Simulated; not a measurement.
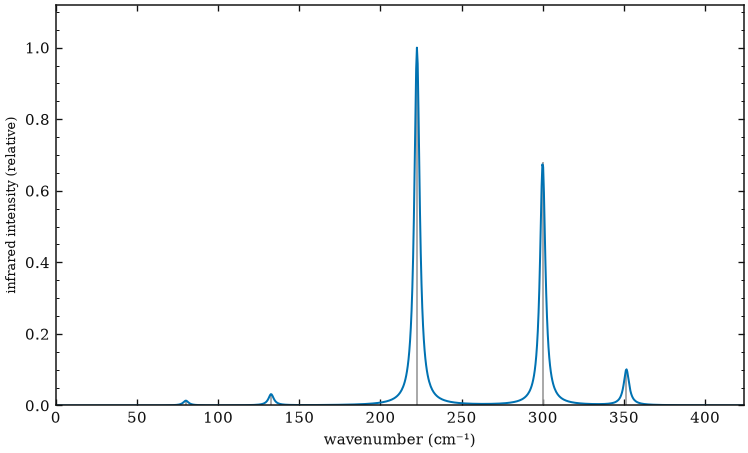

The plot gives the computed infrared spectrum of the zone-centre phonons. Lines are broadened by Lorentzians of 4 cm⁻¹ full width; the spectrum is scaled to its strongest line. These are zero-field (TO) frequencies; inactive modes don't show.

How it was computed, with an electronic-structure code: perturbation theory at the zone centre of a relaxed insulator, optical modes (intensities summed over a level), dielectric tensors and Born charges, a negative frequency is imaginary, spin-unpolarised plane waves. Level: PBEsol.

### For which of these solids was it computed?
A. ZrO₂, Pnma (No. 62), 11.8 Å³/atom
B. CdO₂, Pa-3 (No. 205), 12.4 Å³/atom
C. Al₃NO₃, R-3m (No. 166), 9.1 Å³/atom

B, CdO₂: strongest line at 222.5, highest clear line at 351.5 cm⁻¹. The others give: ZrO₂, strongest line at 310.7, highest clear line at 553.4 cm⁻¹; Al₃NO₃, strongest line at 601.0, highest clear line at 857.1 cm⁻¹.

For Al₃NO₃, limits of the calculation: empty bands loosely converged; reference bands not vouched for.

For CdO₂, limits of the calculation: empty bands loosely converged; reference bands not vouched for.

For ZrO₂, limits of the calculation: empty bands loosely converged; reference bands not vouched for.

Time and hardware: 3 timed runs behind this (PBEsol phonon) took 36 to 83 s of wall time each, on one NVIDIA H100 GPU, with 2 threads of AMD EPYC 7R13 (Zen 3). The hosts were shared, so the times are rough. The program was a development build.
